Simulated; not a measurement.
```cif
data_structure
_symmetry_space_group_name_H-M 'P 1'
_symmetry_Int_Tables_number 1
_cell_length_a 2.4395
_cell_length_b 4.2254
_cell_length_c 6.6511
_cell_angle_alpha 90.000
_cell_angle_beta 90.000
_cell_angle_gamma 90.000
_cell_volume 68.56
loop_
_atom_site_label
_atom_site_type_symbol
_atom_site_fract_x
_atom_site_fract_y
_atom_site_fract_z
_atom_site_occupancy
C1 C 0.00000 0.16667 0.00000 1
C2 C 0.50000 0.66667 0.00000 1
C3 C 0.50000 0.16667 0.50000 1
C4 C 0.00000 0.66667 0.50000 1
C5 C 0.50000 0.33333 0.00000 1
C6 C 0.00000 0.83333 0.00000 1
C7 C 0.00000 0.33333 0.50000 1
C8 C 0.50000 0.83333 0.50000 1
```

Space group Fmmm; computed pressure about 7 GPa in this cell.

Method: DFT, PBEsol, PAW with the program's default frozen-core files, scalar-relativistic.

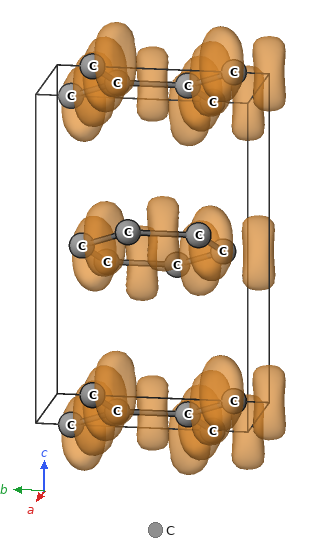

C. Isosurface of the ELF at 0.75 (orange), seen at an oblique angle. Only the valence region is drawn (cores and ρ < 0.01 e/Å³ removed). Sticks mark near contacts.

In a PAW calculation such maps are meaningful between the atoms, not at the nuclei.

Identify the bonds, lone pairs and shells in this picture.

The ELF exceeds this value in twelve regions between bonded C–C atoms (shared pairs), counted in one cell of 8 atoms. Regions shared between cells count once.

Values along some short contacts:
C–C (1.41 Å): the ELF peaks at about 0.95 between the atoms (a covalent bond).

Time and hardware: a run of the calculation behind this (2 atoms in its input) needed 11 s of wall time on one thread of Arm Neoverse V2, with a peak memory of 0.41 GiB. Launch command: `dft run input.yaml --threads 1 --pin off --max-ram 3072MiB --backend cpu --events-out ev --progress --plain --runs-dir out`. The host was shared with other jobs. The program was a development build.
